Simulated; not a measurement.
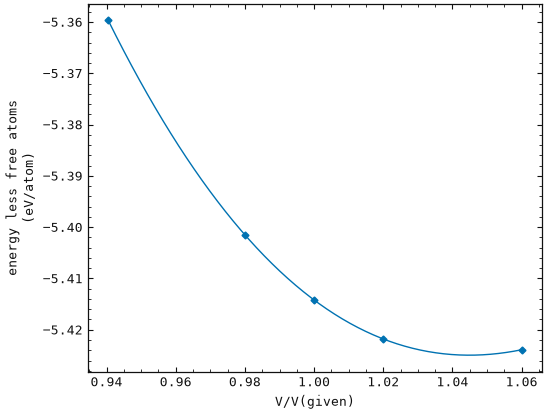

The plot gives the computed energy less free atoms against V/V(given) for LaBi, space group Fm-3m (No. 225).

Structure:
```cif
data_structure
_symmetry_space_group_name_H-M 'P 1'
_symmetry_Int_Tables_number 1
_cell_length_a 4.6422
_cell_length_b 4.6422
_cell_length_c 4.6422
_cell_angle_alpha 60.000
_cell_angle_beta 60.000
_cell_angle_gamma 60.000
_cell_volume 70.74
loop_
_atom_site_label
_atom_site_type_symbol
_atom_site_fract_x
_atom_site_fract_y
_atom_site_fract_z
_atom_site_occupancy
La1 La 0.00000 0.00000 0.00000 1
Bi1 Bi 0.50000 0.50000 0.50000 1
```

Method: periodic Kohn-Sham DFT of a crystal at fixed atoms, scaled to the stated factor times the given cell; pressure positive in compression, energy less spherical unpolarised free atoms. Level: PBE, no spin-orbit coupling.

- method: all-electron LAPW
- relativity: scalar
- k mesh: 10×10×10
- occupations: Fermi–Dirac
- smearing width: 0.03 eV
- basis error target: 0.25 (meV/atom)
- nucleus: Gaussian

V(given) is 35.37 Å³/atom.

From this curve and the settings, what does the calculation give for the pressure at the same points?

The pressure falls from 6.220 GPa at V/V(given) 0.941 to −0.668 GPa at 1.060, and changes sign near 1.046.

```tsv
V/V(given)	pressure (GPa)
0.941	6.220
0.980	3.476
1.000	2.279
1.020	1.196
1.060	-0.668
```

Note: no spin-orbit coupling on heavy atoms.

Cost: 5 timed runs behind this (inputs of 2 atoms) took 19 to 28 s of wall time each (median 19 s), on one thread (processor not recorded). The program was a development build.
